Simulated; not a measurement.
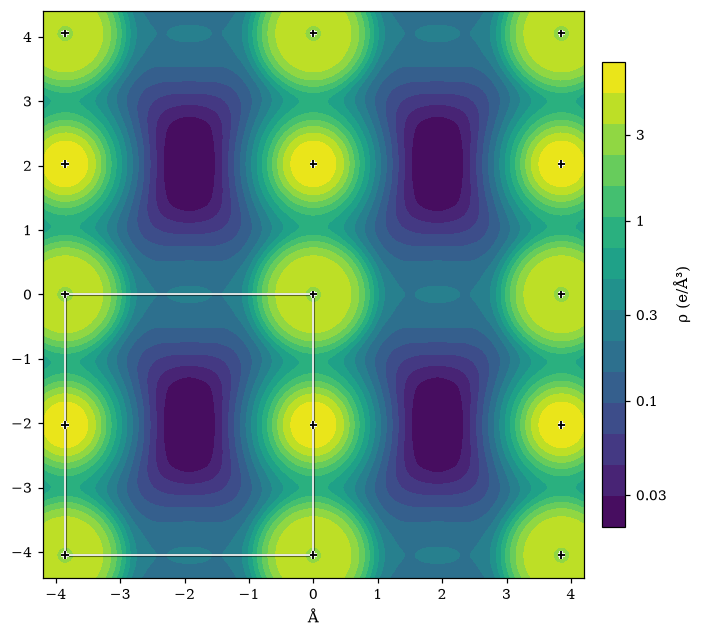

The valence charge density (pseudo) on a plane through atoms (crosses mark nuclei in the plane).

The calculation used DFT PBEsol, scalar-relativistic, plane waves, PAW.

Candidates:
A. Ta2O5, a = 3.85 Å, b = 4.05 Å, c = 6.76 Å, α = 90.00°, β = 90.00°, γ = 90.00°. Space group Pmmm; a structure from a database of computed crystals, not necessarily the ambient phase; changed on purpose from its base cell (strain +0.050 along x and y, +0.050 along z, atoms carried along); computed pressure about −26 GPa in this cell.
B. Ta, a = 4.97 Å, b = 4.97 Å, c = 17.74 Å, α = 90.00°, β = 90.00°, γ = 120.00°. Space group P3; a cell that goes back to a database of computed crystals (as listed there, or changed since), not necessarily the ambient phase; not relaxed (largest force 1.5 eV/Å); computed pressure about −3 GPa in this cell.

**Which system is this?**

Candidate A: Ta2O5 on the (001) plane of the conventional cell, which holds Ta and O. Ta–O (2.03 Å): ρ is about 0.81 e/Å³ halfway.

Of two timed runs behind this (PBEsol single point; inputs of 7 to 16 atoms), the shorter took 27 s of wall time and the longer 2.6 min, on 2 threads of Intel Xeon Platinum 8259CL (Skylake/Cascade Lake). The hosts were shared with other jobs. The program was a development build.
